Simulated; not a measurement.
The coordinates of a crystal:

```
B N
1.0
     2.49337    0.00000    0.00000
    -1.24669    2.15932    0.00000
     0.00000    0.00000    8.86237
B N
3 3
Cartesian
  1.2467 0.7198 2.9532
  0.0000 1.4395 5.9073
  0.0000 0.0000 8.8614
  1.2467 0.7198 0.0089
  0.0000 1.4395 2.9630
  0.0000 0.0000 5.9172
```

Say what kind of structure these coordinates give.

Answer. The formula is BN. The symmetry is that of R3m (No. 160), on a rhombohedral (trigonal R) lattice. In the cell are 3 B, 3 N, which makes 3 formula units. The polyhedra are BN3 triangles; they share corners. B is coordinated by three N in a trigonal planar arrangement at 1.44 Å. Each N atom is coordinated by three B in a trigonal planar arrangement at 1.44 Å. The contacts within bonding distance build BN layers parallel to (001).

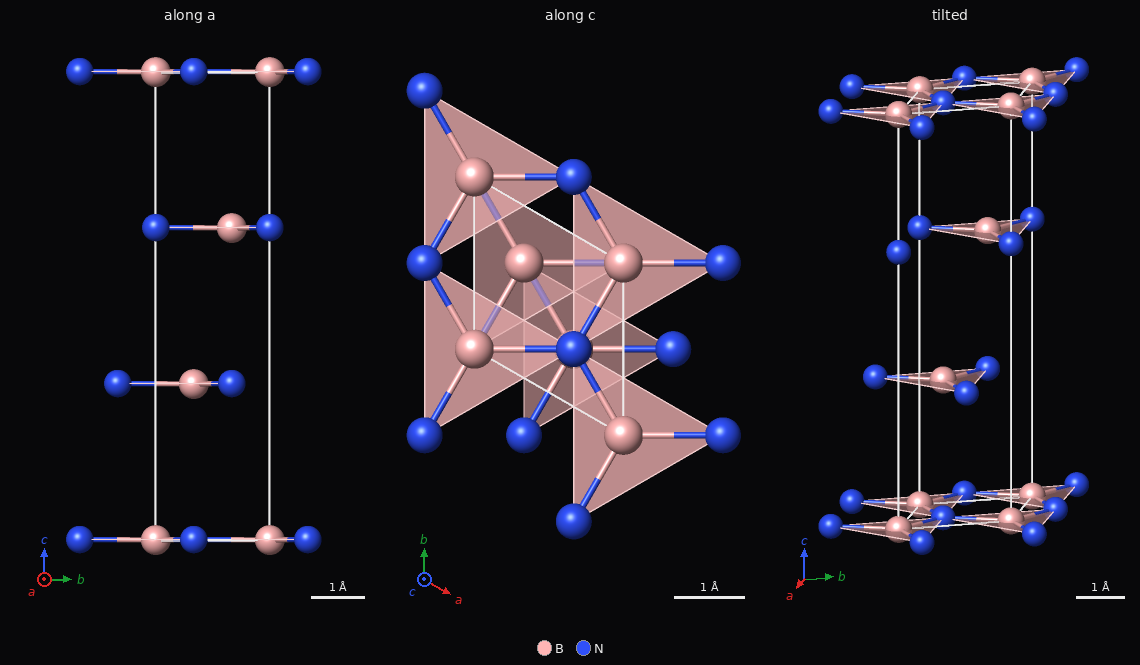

Figure: polyhedral view along the a axis, along the c axis and slightly off an axis. The frame is the conventional unit cell; atoms at its boundary are shown with their periodic copies. Some atoms of the next cells are drawn as well.

The structure was taken from a structure listed in the Materials Project. It was relaxed with DFT PBE+D3(BJ), scalar-relativistic, plane waves, PAW under a constraint or pressure on the cell, so some stress remains.

At this level of theory the cell isn't at rest (compressed, at 6 GPa), so its distances can differ from those at equilibrium, the more so the softer the solid.

Run time: the PBE+D3(BJ) cell relaxation behind this (2 atoms in its input) took 12 s of wall time on one thread of AMD EPYC 9R45 (Zen 5), with a peak memory of 0.39 GiB. Launch command: `dft run input.yaml --threads 1 --pin off --max-ram 3072MiB --backend cpu --events-out ev --progress --plain --runs-dir out`. The host was shared with other jobs. The program was a development build.
